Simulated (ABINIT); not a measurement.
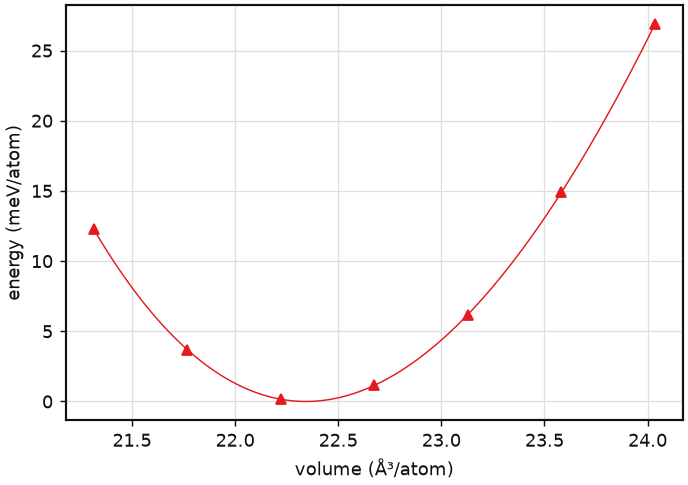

The picture above shows the energy against volume.

Computed with ABINIT 10.8.3: plane-wave DFT, no spin polarisation; energies at scaled volumes of the given cell, shape and fractions fixed, counted from the fit's minimum, third-order Birch-Murnaghan fit. Level: revPBE with D3(BJ).

> For which of these solids was it computed?
A. GaAs, F-43m (No. 216)
B. ZnS, F-43m (No. 216)
C. AlAs, F-43m (No. 216)

C, AlAs: energy from 0.16 meV/atom to 26.87 meV/atom, V0 22.34 Å³/atom, B0 76.4 GPa. The others give: GaAs, energy from 0.00 meV/atom to 19.49 meV/atom, V0 22.57 Å³/atom, B0 70 GPa; ZnS, energy from 0.50 meV/atom to 34.42 meV/atom, V0 19.13 Å³/atom, B0 78.9 GPa.

For AlAs, limits of the calculation: pressures at fixed basis lie under the slope of the energies.

For GaAs, limits of the calculation: pressures at fixed basis lie under the slope of the energies.

For ZnS, limits of the calculation: pressures at fixed basis lie under the slope of the energies; the cutoff is too low for a sound stress, which is left out.

Time and hardware: 3 timed runs behind this (revPBE+D3(BJ) equation of state; inputs of 2 atoms) took 53 s to 3.1 min of wall time each, on one thread of various AMD EPYC, Arm Neoverse and Intel Xeon processors. Launch command: `abinit run.abi > log 2>&1`. The hosts were shared with other jobs, which can slow a run.
